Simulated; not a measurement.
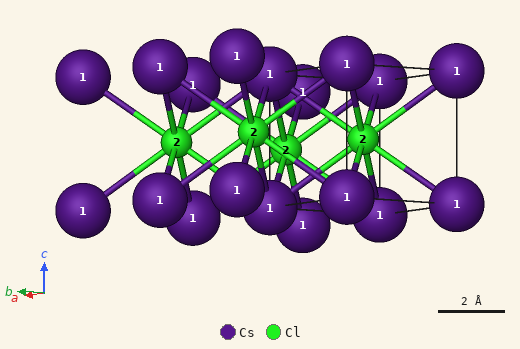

The starting point is a symmetric starting cell of CsCl. The picture is a ball-and-stick view of the cell of the calculation, repeated 2 × 2 × 1 with one cell outlined, seen from a free direction.

These are results of DFT PBE, scalar-relativistic, plane waves, PAW, not measurements. Settings: plane-wave cutoff 420 eV; k-point mesh 6 × 6 × 6; occupations gaussian; smearing width 0.02 eV; no spin polarisation.

The variant: The cell is strained by +9.6 % along [1 1 1] and −2.4 % across it (volume +4.4 %) and atoms are displaced by 0.16 Å relative to the cell: Cl2 0.16 Å along [1 1 1], Cs1 0.16 Å along [−1 −1 −1]. No relaxation follows. The starting cell wasn't computed here and needn't be at equilibrium, so the pressure needn't be due to the change alone.

Input
```yaml
crystal:
  lattice:
    - [4.18913292, 0.16492, 0.16492]
    - [0.16492, 4.18913292, 0.16492]
    - [0.16492, 0.16492, 4.18913292]
  atoms:
    - { symbol: Cs, position: [-0.0210047394, -0.0210047394, -0.0210047394] }
    - { symbol: Cl, position: [0.5210047394, 0.5210047394, 0.5210047394] }
basis:
  ecutwfc: 420
kpoints:
  mp_grid: { grid: [6, 6, 6] }
hamiltonian:
  xc: pbe
scf:
  occupations: { method: gaussian, width: 0.02 }
output:
  forces: true
  stress: true
  eigenvalues: true
```

Command:
```bash
dft run input.yaml --threads 1 --pin off --max-ram 1331MiB --backend cpu --events-out ev --progress --plain --runs-dir out
```

What does the calculation give for the changed structure?

Answer. The pressure is 0.9 GPa (not all of it need come from the change, since the unchanged cell can be under pressure at this level too). The principal stresses (compression positive) are 0.5 GPa along [1 1 1] and 1.0 GPa across it. The largest forces, 0.11 eV/Å, act on Cs1 and Cl2; on Cs1 it points along [1 1 1]. The forces point straight back along the displacements (cosine −1.00). Near-neighbour distances before and after: Cl–Cs 3.571 → 3.428 to 4.242 Å. The space group (tolerance 0.01 Å) goes from Pm-3m (No. 221) to R3m (No. 160).

Drawn alike, the variant:

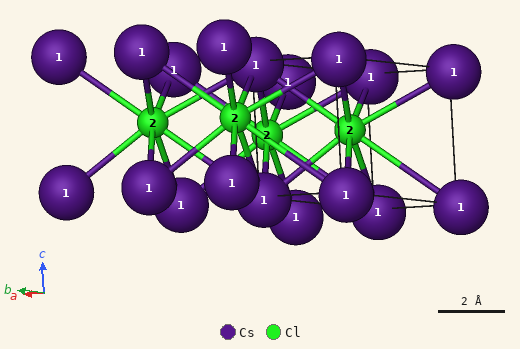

The PBE single point behind this (2 atoms in its input) needed 9.4 s of wall time on one thread (processor not recorded). The program was a development build.
